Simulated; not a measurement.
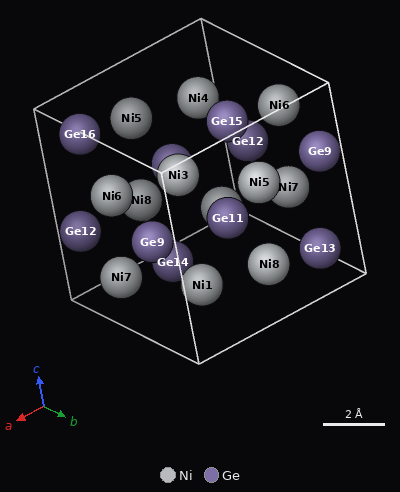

The structure as given in the input (spheres-only view of the cell of the calculation, seen at an oblique angle; atoms are numbered from 1 in the order of the input).

## Geometry relaxation, with input and output: NiGe

System: NiGe (Pnma, 16 atoms in the cell).
Method: DFT PBEsol, scalar-relativistic, plane waves, PAW.

The structure derives from an entry of the Crystallography Open Database. The run did not end well. It belongs to a series of runs on one base structure; here: 0 of 8 Ni sites taken by Pd, cell and atoms relaxed. Figures and captions count atoms from 1; the log counts them from 0 in places.

**Input**
```yaml
crystal:
  lattice:
    - [-5.3107948217, -3.4400167669, 0.0]
    - [5.3107948217, -3.4400167669, 0.0]
    - [0.0, 3.4400167669, 5.7392574567]
  atoms:
    - { symbol: Ni, position: [0.7229423896, 0.7159289256, 0.1888713152], spin: 2.0 }
    - { symbol: Ni, position: [0.2229423896, 0.2159289256, 0.1888713152], spin: 2.0 }
    - { symbol: Ni, position: [0.7770576104, 0.7840710744, 0.8111286848], spin: 2.0 }
    - { symbol: Ni, position: [0.2770576104, 0.2840710744, 0.8111286848], spin: 2.0 }
    - { symbol: Ni, position: [0.4659289256, 0.9729423896, 0.6888713152], spin: 2.0 }
    - { symbol: Ni, position: [0.9659289256, 0.4729423896, 0.6888713152], spin: 2.0 }
    - { symbol: Ni, position: [0.0340710744, 0.5270576104, 0.3111286848], spin: 2.0 }
    - { symbol: Ni, position: [0.5340710744, 0.0270576104, 0.3111286848], spin: 2.0 }
    - { symbol: Ge, position: [0.0133770775, 0.8250196267, 0.5883967042] }
    - { symbol: Ge, position: [0.5133770775, 0.3250196267, 0.5883967042] }
    - { symbol: Ge, position: [0.4866229225, 0.6749803733, 0.4116032958] }
    - { symbol: Ge, position: [0.9866229225, 0.1749803733, 0.4116032958] }
    - { symbol: Ge, position: [0.0750196267, 0.7633770775, 0.0883967042] }
    - { symbol: Ge, position: [0.5750196267, 0.2633770775, 0.0883967042] }
    - { symbol: Ge, position: [0.4249803733, 0.7366229225, 0.9116032958] }
    - { symbol: Ge, position: [0.9249803733, 0.2366229225, 0.9116032958] }
basis:
  ecutwfc: 420
kpoints:
  mp_grid: { grid: [8, 8, 8] }
hamiltonian:
  xc: pbesol
scf:
  occupations: { method: gaussian, width: 0.1 }
output:
  forces: true
  stress: true
  eigenvalues: true
  populations: true
magnetization:
  spin_polarized: true
relax:
  adjacent_minimum: "off"
  f_tol: 0.015
  max_steps: 60
  cell: { stress_tol: 0.15 }
```

Hardware: 2 threads of Arm Neoverse N1, 16 GiB of memory available, shared host.

Run as:
```bash
dft run input.yaml --threads 2 --pin off --max-ram 5120MiB --backend cpu --events-out ev --progress --plain --runs-dir out
```

**Log**
```
Engine: dft, aarch64-unknown-linux-gnu
Pseudopotentials: kind: paw
Pseudopotential: Ni, paw, valence charge 18, recommended cutoff 420 eV (normal), Ni.paw
Pseudopotential: Ge, paw, valence charge 14, recommended cutoff 420 eV (normal), Ge.paw
Functional definition: PBEsol
  exchange = pbesol_x
  correlation = pbesol_c
Crystal: 16 atoms, lattice volume = 209.704 Å³
Basis set: ecut = 420 eV, 4093 PW (Γ), exchange–correlation on 90×90×90 points (8 copies of the dense FFT grid, shifted against one another)
Bands: 164, of which v1, the nominal top of the filled ones, is band 128 counted from 1 (127 counted from 0)
Symmetry: 16 space group operations
Space group: Pnma (ITA 62), of the structure as read, at distance tolerance 5.9e-5 Å
Magnetic group: BNS 62.441 (UNI 539), of the structure as read, at distance tolerance 5.9e-5 Å
k-points: 95 of 512
Non-local potential: Ni, projectors of the file, l = 0: 3, l = 1: 2, l = 2: 3, l = 3: 1
Non-local potential: Ge, projectors of the file, l = 0: 2, l = 1: 2, l = 2: 3, l = 3: 1
PAW form: soft (Blöchl's): semilocal exchange-correlation on the pseudo side does not see the compensation charge
PAW frozen core: Ni, regenerated for the run's functional, and the local potential with it (the file was generated under x = pbe(κ = 0.804, μ = 0.2195149727645171), c = pbe(β = 0.06672455060314922))
PAW frozen core: Ge, regenerated for the run's functional, and the local potential with it (the file was generated under x = pbe(κ = 0.804, μ = 0.2195149727645171), c = pbe(β = 0.06672455060314922))
PAW one-centre angular grid: Ni, 590 points (default); XC on 64 Gauss nodes
PAW one-centre angular grid: Ge, 590 points (default); XC on 64 Gauss nodes
Initial density: superposition of atomic densities (chi_scale 0.1, normalization cell)
Starting moments: Σ|m| = 16 μB on 8 of 16 sites
Initial wavefunctions: pseudopotential atomic-orbital guess
Functional: x = pbesol(κ = 0.804, μ = 0.12345679012345678), c = pbesol(β = 0.046)
iter 1 solved again at ethr=1.87e-3 eV; its pass at ethr=3.10e-3 eV (dr2=4.79e0 eV) is discarded
SCF iter   1: F=—  HF=-80453.411976 eV  |F-HF|=—  |Δ(HF+E_count)|=         —  Δρ=9.89e-2 (↑9.89e-2 ↓5.42e-2)  dr2=4.83e0  dr2_m=1.03e1  M=6.923 μB ∫|m|=9.879 μB  β_m=0.30  ethr=1.87e-3  ⟨swp⟩=2.1  Hψ=135710  notcnv=0
Mixer restart at iter 1: flushing history
preconditioner: auto → Kerker (q_TF=auto, 2.821 Å⁻¹)  [metal: Δε(μ)=0.002 eV  Ē_g=17.987 eV  σ=0.100 eV  W_gap=0.01  n_scr=70 (ndim 8)  ℏωp=35.5 eV  f_vac=0.000  D(μ)=14.65/eV (n_scr^D=162)]
spin=Collinear: Kerker preconditioning applied to the charge; magnetization (m = ρ↑ − ρ↓) channel mixes plain (no charge-response kernel on spin).
SCF iter   2: F=—  HF=-80454.810610 eV  |F-HF|=—  |Δ(HF+E_count)|=    1.40e0  Δρ=9.08e-2 (↑6.18e-2 ↓9.08e-2)  dr2=3.03e0  dr2_m=1.08e1  M=4.948 μB ∫|m|=8.051 μB  β_m=0.65  ethr=1.87e-3  ⟨swp⟩=2.0  Hψ=45819  notcnv=0
SCF iter   3: F=—  HF=-80466.467406 eV  |F-HF|=—  |Δ(HF+E_count)|=    1.17e1  Δρ=7.99e-2 (↑4.16e-2 ↓7.99e-2)  dr2=4.39e0  dr2_m=6.90e0  M=3.090 μB ∫|m|=5.588 μB  β_m=0.25  ethr=1.18e-3  ⟨swp⟩=2.0  Hψ=44150  notcnv=0  defer=4862
SCF iter   4: F=—  HF=-80471.147917 eV  |F-HF|=—  |Δ(HF+E_count)|=    4.68e0  Δρ=4.61e-2 (↑4.01e-2 ↓4.61e-2)  dr2=1.06e0  dr2_m=3.46e0  M=2.063 μB ∫|m|=3.954 μB  β_m=0.56  ethr=1.18e-3  ⟨swp⟩=2.4  Hψ=41055  notcnv=0  defer=4862
SCF iter   5: F=—  HF=-80472.855902 eV  |F-HF|=—  |Δ(HF+E_count)|=    1.71e0  Δρ=2.33e-2 (↑1.62e-2 ↓2.33e-2)  dr2=1.82e0  dr2_m=5.06e-2  M=-0.293 μB ∫|m|=0.423 μB  β_m=0.82  ethr=4.13e-4  ⟨swp⟩=3.0  Hψ=55989  notcnv=0  defer=4870
SCF iter   6: F=—  HF=-80473.671244 eV  |F-HF|=—  |Δ(HF+E_count)|=   8.15e-1  Δρ=1.91e-2 (↑1.24e-2 ↓1.91e-2)  dr2=1.34e0  dr2_m=2.78e-2  M=-0.214 μB ∫|m|=0.377 μB  β_m=0.91  ethr=4.13e-4  ⟨swp⟩=2.1  Hψ=38908  notcnv=0  defer=4878
SCF iter   7: F=—  HF=-80473.729184 eV  |F-HF|=—  |Δ(HF+E_count)|=         —  Δρ=1.08e-2 (↑1.63e-3 ↓1.08e-2)  dr2=1.60e-1  dr2_m=6.73e-2  M=-0.025 μB ∫|m|=0.078 μB  β_m=0.91  ethr=4.13e-4  ⟨swp⟩=2.0  Hψ=39353  notcnv=0  defer=4877
Mixer restart at iter 7: flushing history
SCF iter   8: F=—  HF=-80473.837723 eV  |F-HF|=—  |Δ(HF+E_count)|=   1.09e-1  Δρ=1.06e-2 (↑1.06e-2 ↓8.46e-3)  dr2=3.98e-1  dr2_m=2.30e-3  M=-0.004 μB ∫|m|=0.021 μB  β_m=0.70  ethr=6.24e-5  ⟨swp⟩=2.0  Hψ=62189  notcnv=0  defer=4881
SCF iter   9: F=—  HF=-80473.733357 eV  |F-HF|=—  |Δ(HF+E_count)|=   1.04e-1  Δρ=4.33e-3 (↑2.09e-3 ↓4.33e-3)  dr2=6.23e-2  dr2_m=2.52e-3  M=-0.005 μB ∫|m|=0.023 μB  β_m=0.64  ethr=6.24e-5  ⟨swp⟩=2.0  Hψ=57439  notcnv=0  defer=4854
SCF iter  10: F=—  HF=-80473.723672 eV  |F-HF|=—  |Δ(HF+E_count)|=   9.68e-3  Δρ=1.12e-3 (↑4.06e-4 ↓1.12e-3)  dr2=4.43e-3  dr2_m=2.73e-4  M=-0.001 μB ∫|m|=0.009 μB  β_m=0.56  ethr=2.43e-5  ⟨swp⟩=1.7  Hψ=37572  notcnv=0  defer=4866
SCF iter  11: F=—  HF=-80473.722540 eV  |F-HF|=—  |Δ(HF+E_count)|=   1.13e-3  Δρ=1.84e-4 (↑1.84e-4 ↓9.32e-5)  dr2=9.96e-5  dr2_m=9.19e-6  M=-0.000 μB ∫|m|=0.003 μB  β_m=0.78  ethr=1.73e-6  ⟨swp⟩=2.3  Hψ=43189  notcnv=0  defer=4885
SCF iter  12: F=—  HF=-80473.722652 eV  |F-HF|=—  |Δ(HF+E_count)|=   1.11e-4  Δρ=2.14e-4 (↑2.14e-4 ↓1.89e-4)  dr2=2.12e-4  dr2_m=2.92e-7  M=-0.000 μB ∫|m|=0.000 μB  β_m=0.78  ethr=3.89e-8  ⟨swp⟩=2.8  Hψ=52134  notcnv=0  defer=4885
SCF iter  13: F=—  HF=-80473.722618 eV  |F-HF|=—  |Δ(HF+E_count)|=   3.34e-5  Δρ=2.30e-5 (↑2.30e-5 ↓1.33e-5)  dr2=1.78e-6  dr2_m=5.27e-8  M=-0.000 μB ∫|m|=0.000 μB  β_m=0.89  ethr=3.89e-8  ⟨swp⟩=2.0  Hψ=39323  notcnv=0  defer=4879
SCF iter  14: F=—  HF=-80473.722618 eV  |F-HF|=—  |Δ(HF+E_count)|=   2.19e-7  Δρ=4.49e-6 (↑3.51e-6 ↓4.49e-6)  dr2=1.44e-7  dr2_m=7.22e-10  M=-0.000 μB ∫|m|=0.000 μB  β_m=0.95  ethr=6.94e-10  ⟨swp⟩=2.7  Hψ=53925  notcnv=0  defer=4879
SCF iter  15: F=—  HF=-80473.722618 eV  |F-HF|=—  |Δ(HF+E_count)|=   1.65e-8  Δρ=9.76e-7 (↑6.40e-7 ↓9.76e-7)  dr2=5.14e-9  dr2_m=1.78e-10  M=0.000 μB ∫|m|=0.000 μB  β_m=0.97  ethr=5.61e-11  ⟨swp⟩=2.0  Hψ=39901  notcnv=0  defer=4879
SCF iter  16: F=-80473.722618 eV  HF=-80473.722618 eV  |F-HF|=1.57e-9  |Δ(HF+E_count)|=  4.22e-10  Δρ=6.03e-7 (↑5.18e-7 ↓6.03e-7)  dr2=1.93e-9  dr2_m=4.31e-12  M=0.000 μB ∫|m|=0.000 μB  ethr=2.01e-12  ⟨swp⟩=8.0  Hψ=135563  notcnv=0
WARN: the starting moments were not kept: the SCF closed with an absolute magnetisation of 2.1e-6 μB, where they sum to 16 μB in size (8 sites). That is at most 0.1 of that sum. Measured as dr2_m measures the in/out step, that magnetisation stands 1.0e-12 eV from none, at or under the dr2_threshold of 1.0e-7 eV: it is no larger than a step whose dr2_m would equal this threshold. The system may hold no moment; this SCF shows only that its start led to no more than that. To try another start: raise the starting moments (crystal.atoms[].spin, magnetization.per_species, magnetization.initial_magnetization, or on a non-collinear deck that types none of these the spinor_matrix: blocks that start its atoms; where the total moment is fixed, keep their sum and leave initial_magnetization as it is; typed ones take the place of any that the run laid by itself, positive ones on a crystal's lanthanoids without a Hubbard term where scf.initial_density.shell_occupations: [] is typed) or, if the notice of its spin-set hold's release reads "site moments contracting" or "site moments show no strong build", lengthen the hold (scf.mixing.spin_hold: { on: { confirm: 4 } }). Each may lead to a state that holds a moment. A second SCF, from the converged charge density, with the starting moments and any scf.initial_density.shell_occupations laid on it anew, would have followed, and was not run: the deck does not ask for one (magnetization.retry_lost_moments is false, the default). To let it run, set magnetization.retry_lost_moments: true and run the deck again, where that key's refused combinations let it; where memory then withholds it, that run's warning says so.
SCF 1 converged in 16 iterations: F = -80473.722618 eV  dr2 = 1.93e-9
  greatest PAW one-centre occupation: 1.001 electrons in one spin orbital (limit 2), on the Ni atom at site 7 (counted from 0), in its partial waves of l = 1
relax step   1: F+E_penalty+E_count = -80473.72261797 eV  Δ(F+E_penalty+E_count) = +0.000e0 eV  max|allowed force component| = 1.145e-2 eV/Å  Δτ_max = 0.0000 Å  P = -0.029 GPa  Ω = 209.704 Å³  (16 SCF iters, dr2 threshold 1.00e-7 eV, accepted)
```

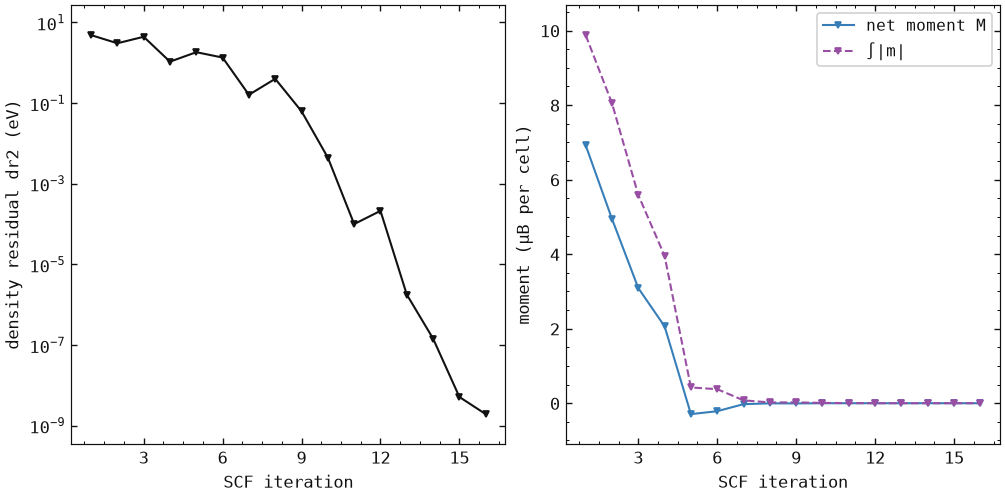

Convergence of the self-consistent field: density residual dr2 and magnetic moment against the SCF iteration. The run ended after 16 iterations. The net moment goes from 6.9 to 0.0 μB per cell, and ∫|m| falls to zero.

```
Crystal: 16 atoms, lattice volume = 209.692 Å³
Initial density: handed on by an earlier stage of this run
Starting moments: Σ|m| = 16 μB on 8 of 16 sites; this step starts from the density that it was given
Initial wavefunctions: those handed on with the density
```

**What the run reported**

```csv
quantity,value
outcome,stopped at the time limit
space group (tolerance 0.01 Å),Pnma (62)
wall time,17 min (CPU time 34 min)
peak memory,3.8 GiB
```

The run was cut off by its time limit, so the output is incomplete. The program warns: starting moments were lost or changed.
